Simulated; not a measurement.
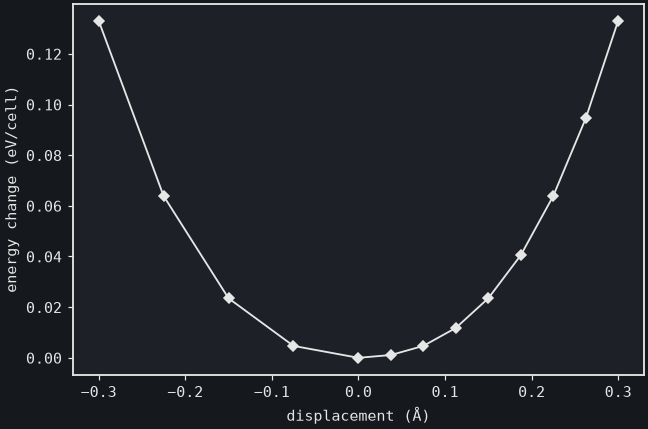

The figure shows the energy change against displacement.

Calculation: all atoms of one element of a crystal moved along a line, all else fixed, by plane-wave density functional theory with PAW datasets, free energies less that of the undisturbed cell, pressure positive in compression; scalar-relativistic. Level: PBE, no spin polarisation.

For which of these solids was it computed?
A. YN, Fm-3m (No. 225), 14.5 Å³/atom, moved element Y, direction [0.70711, -0.70711, 0.0]
B. LiCl, Fm-3m (No. 225), 16.9 Å³/atom, moved element Li, direction [0.0, 1.0, 0.0]
C. LiF, Fm-3m (No. 225), 8.2 Å³/atom, moved element Li, direction [0.0, 0.0, -1.0]
D. CsCl, Pm-3m (No. 221), 35.0 Å³/atom, moved element Cl, direction [0.57735, 0.57735, 0.57735]

A, YN: energy change from 0.0000 eV/cell to 0.1331 eV/cell. The others give: LiCl, energy change from 0.0000 eV/cell to 0.1949 eV/cell; CsCl, energy change from 0.0000 eV/cell to 0.1397 eV/cell; LiF, energy change from 0.0000 eV/cell to 0.4994 eV/cell.

For CsCl, limits of the calculation: reference crystal is not relaxed.

For LiCl, limits of the calculation: reference crystal is not relaxed.

For LiF, limits of the calculation: reference crystal is not relaxed.

For YN, limits of the calculation: reference crystal is not relaxed.

Time and hardware: 35 of the runs behind this (PBE single point; inputs of 2 atoms) took 0.7 to 9 s of wall time each (median 2.2 s), on one thread of Arm Neoverse V1 or Arm Neoverse V2. Launch command: `dft run input.yaml --threads 1 --pin off --max-ram 2560MiB --backend cpu --events-out ev --progress --plain --runs-dir out`. The hosts were shared with other jobs. The program was a development build.
